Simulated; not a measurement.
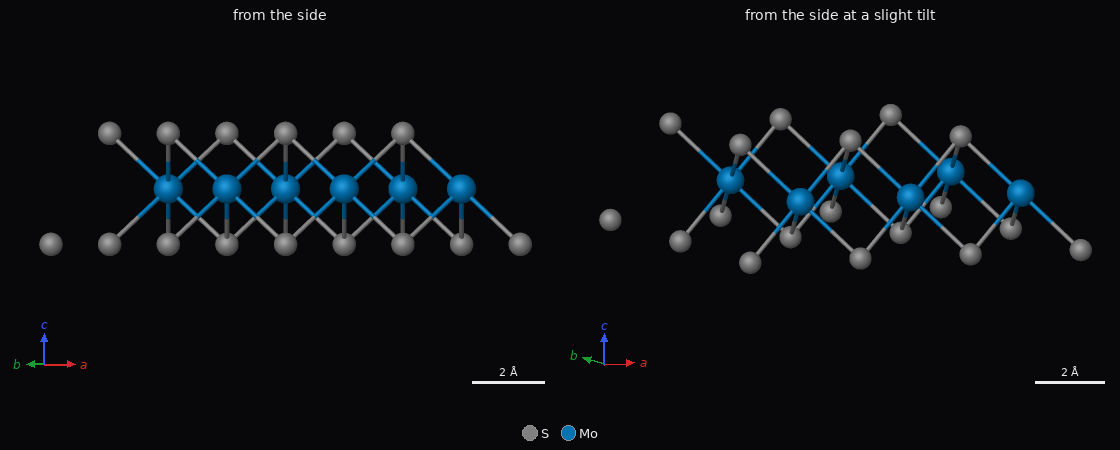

A ball-and-stick picture of a periodic sheet, seen from the side and from the side at a slight tilt. The surface normal points up in side views; the vacuum is left out. 3×2 cells are drawn in the plane, with atoms at the edges repeated.

The cell holds 1 Mo, 2 S.

**Which elements lie outermost on each side?**

The top face ends in S, the bottom face in S. The two faces are alike.

**How far apart are the outermost atoms along the normal?**

About 3.1 Å from the lowest to the highest atom.

**What is the stacking of atomic planes, top to bottom?**

Three planes: S / Mo / S.

**Give the coordination of the atoms.**

Each S atom is coordinated by three Mo in a trigonal pyramidal arrangement at about 2.4 Å. Around each Mo lie six S in a distorted octahedral arrangement at about 2.4 Å. Some metal-metal contacts may not be counted. The contacts within bonding distance build MoS2 layers parallel to the surface.

Its origin is a structure based on an entry of the Crystallography Open Database, from which a slab or single sheet was cut. The cell was then strained or its atoms displaced on purpose. The atoms were relaxed in a fixed cell with DFT PBE+D3(BJ), scalar-relativistic, plane waves, PAW.

Timing: the PBE+D3(BJ) relaxation behind this (3 atoms in its input) took 28 s of wall time on 2 threads of AMD EPYC 7R43 (Zen 3), with a peak memory of 0.61 GiB. Launch command: `dft run input.yaml --threads 2 --pin off --max-ram 5120MiB --backend cpu --events-out ev --progress --plain --runs-dir out`. The host was shared, and the program was a development build.
